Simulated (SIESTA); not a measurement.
**Energy of TiRh along an even scaling of the cell**

System: TiRh (2 atoms in the cell).
Method: Kohn-Sham DFT of a periodic cell, LDA, PseudoDojo 0.4 standard, converted to PSML, no spin polarisation (SIESTA 5.4.2).

The 7 runs differ only in the geometry, by an even scaling of the cell at fixed fractional positions. The structure derives from an entry of the Crystallography Open Database.

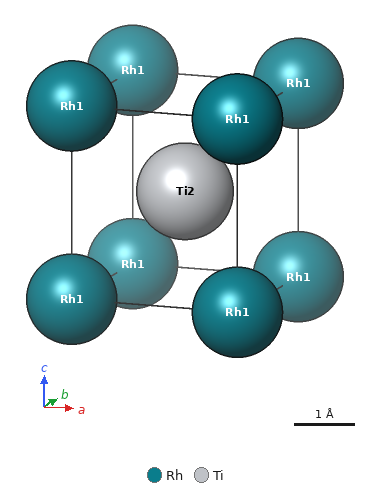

Figure 1. The structure of run 4 (spheres-only view of the cell of the calculation, seen slightly off an axis; atoms are numbered from 1 in the order of the input). An atom can appear more than once, as a periodic image.

## Input of run 4
```
SystemName                      TiRh
SystemLabel                     TiRh
NumberOfSpecies                 2
NumberOfAtoms                   2
%block ChemicalSpeciesLabel
  1  45 Rh
  2  22 Ti
%endblock ChemicalSpeciesLabel

LatticeConstant                 1.0 Ang
%block LatticeVectors
     2.9880000000     0.0000000000     0.0000000000
     0.0000000000     2.9880000000     0.0000000000
     0.0000000000     0.0000000000     3.3500000000
%endblock LatticeVectors
AtomicCoordinatesFormat         Fractional
%block AtomicCoordinatesAndAtomicSpecies
     0.0000000000     0.0000000000     0.0000000000  1  Rh
     0.5000000000     0.5000000000     0.5000000000  2  Ti
%endblock AtomicCoordinatesAndAtomicSpecies

%block kgrid.MonkhorstPack
    9   0   0  0.0
    0   9   0  0.0
    0   0   8  0.0
%endblock kgrid.MonkhorstPack
XC.Functional                   LDA
XC.Authors                      PW92
PAO.BasisSize                   DZP
PAO.EnergyShift                 0.003 Ry
Mesh.Cutoff                     800 Ry
OccupationFunction              FD
ElectronicTemperature           0.05 eV
MaxSCFIterations                120
SCF.MustConverge                false
SCF.Mixer.Method                Pulay
SCF.Mixer.Weight                0.25
SCF.Mixer.History               8
SCF.DM.Tolerance                5.0e-05
SCF.H.Tolerance                 1.0e-03 eV
WriteForces                     true
Charge.Mulliken                 end
BandLinesScale                  ReciprocalLatticeVectors
%block BandLines
    1    0.000000   0.000000   0.000000  \Gamma
    8    0.000000   0.500000   0.000000  X
    8    0.500000   0.500000   0.000000  M
   12    0.000000   0.000000   0.000000  \Gamma
    8    0.000000   0.000000   0.500000  Z
    8    0.000000   0.500000   0.500000  R
    8    0.500000   0.500000   0.500000  A
   12    0.000000   0.000000   0.500000  Z
    1    0.000000   0.500000   0.000000  X
    8    0.000000   0.500000   0.500000  R
    1    0.500000   0.500000   0.000000  M
    8    0.500000   0.500000   0.500000  A
%endblock BandLines
%block PAO.Basis
  Rh 5
  n=4 0 2
    2.902 0.000
  n=5 0 2
    8.262 0.000
  n=4 1 2
    3.320 0.000
  n=5 1 1
    8.262
  n=4 2 2
    5.624 0.000
  Ti 5
  n=3 0 2
    3.157 0.000
  n=4 0 2
    8.686 0.000
  n=3 1 2
    3.575 0.000
  n=4 1 1
    8.686
  n=3 2 2
    6.229 0.000
%endblock PAO.Basis
```

Command:
```bash
siesta TiRh.fdf > TiRh.out 2>&1
```

Run 2 has the same physical settings and fractional positions; its lattice vectors (Å) are:
```
   2.947617    0.000000    0.000000
   0.000000    2.947617    0.000000
   0.000000    0.000000    3.304724
```

## Results, with one run withheld

```tsv
run	volume per atom (Å³)	free energy per atom, from the lowest run given (meV)	pressure (GPa)
1	14.057	0.00	1.77
2	14.356	?	?
3	14.656	10.76	−7.20
4	14.955	27.69	−10.89
5	15.254	51.29	−14.29
6	15.553	80.70	−17.22
7	15.852	115.37	−19.84
```

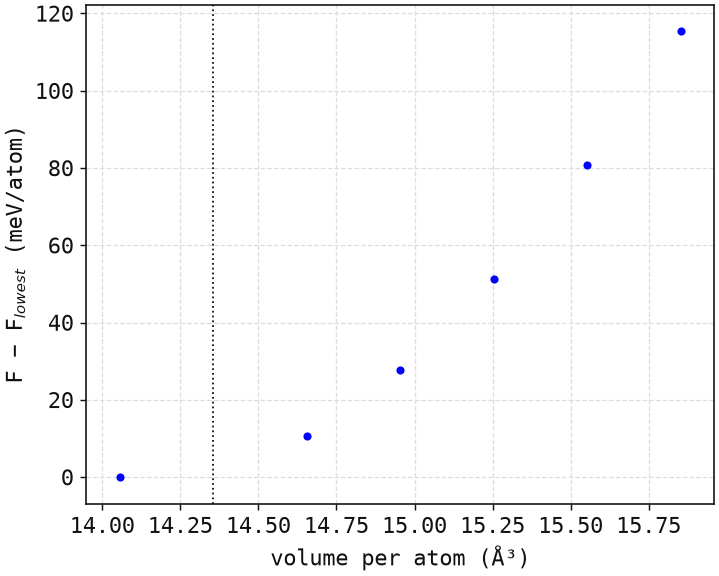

Figure 2. Free energy per atom of the runs given; the dotted line marks run 2.

Fit the runs given and predict run 2.

A cubic polynomial in V^(−2/3) (the Birch–Murnaghan form), fitted to the 6 runs given, misses them by at most 0.02 meV per atom. With x = V^(−2/3) − 0.16416 Å⁻², it reads F = 33.388 − 10164 x + 7.5201e+05 x² + 1.2025e+06 x³ (meV per atom). At run 2 it gives 1.19 meV per atom, and the run itself gives 1.20. The slope of the fit gives a pressure −dF/dV of −2.95 GPa there, and the run prints −3.00 GPa. The fit has its minimum at 14.165 Å³ per atom, where V d²F/dV² gives 228 GPa. Cell shape and fractional positions are held, so this is the stiffness under even scaling; the relaxed bulk modulus wasn't computed.

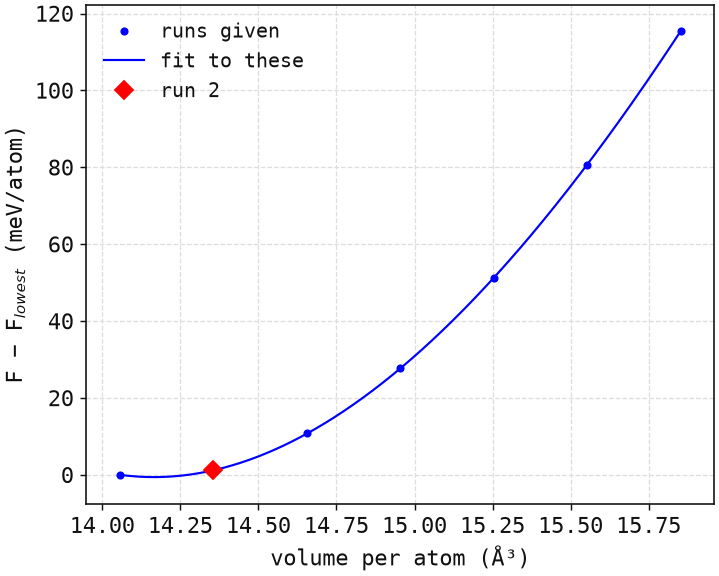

Figure 3. The fit and the withheld run.

## Some lines of the output (run 2)
```
[...]
outcell: Cell volume (Ang**3)        :     28.7129
stepf: Fermi-Dirac step function
siesta: Etot    =     -4799.552306
siesta: FreeEng =     -4799.573547
        iscf     Eharris(eV)        E_KS(eV)     FreeEng(eV)     dDmax    Ef(eV) dHmax(eV)
siesta: E_KS(eV) =            -4808.3890
siesta: E_KS - E_eggbox =     -4808.3890
siesta: Etot    =     -4808.389044
siesta: FreeEng =     -4808.409398
siesta:         Fermi =      -6.153758
siesta: Cell volume =         28.712911 Ang**3
    Orbital volume contribution        =           2.740546 eV
```

Notes: Points of doubt noted for this run: mulliken charges of long orbitals. With a small basis of atomic orbitals these values can differ much from converged plane-wave results.

Wall-clock times with 2 atoms in the input: LDA band structure, 73 s on one thread of Arm Neoverse V2; LDA single point (6 runs), 81 s to 1.7 min each on one thread of Arm Neoverse V1. Launch command of the longest: `siesta < TiRh.fdf > TiRh.out 2>&1`. This isn't a like-for-like benchmark. The hosts were shared with other jobs, which can slow a run.
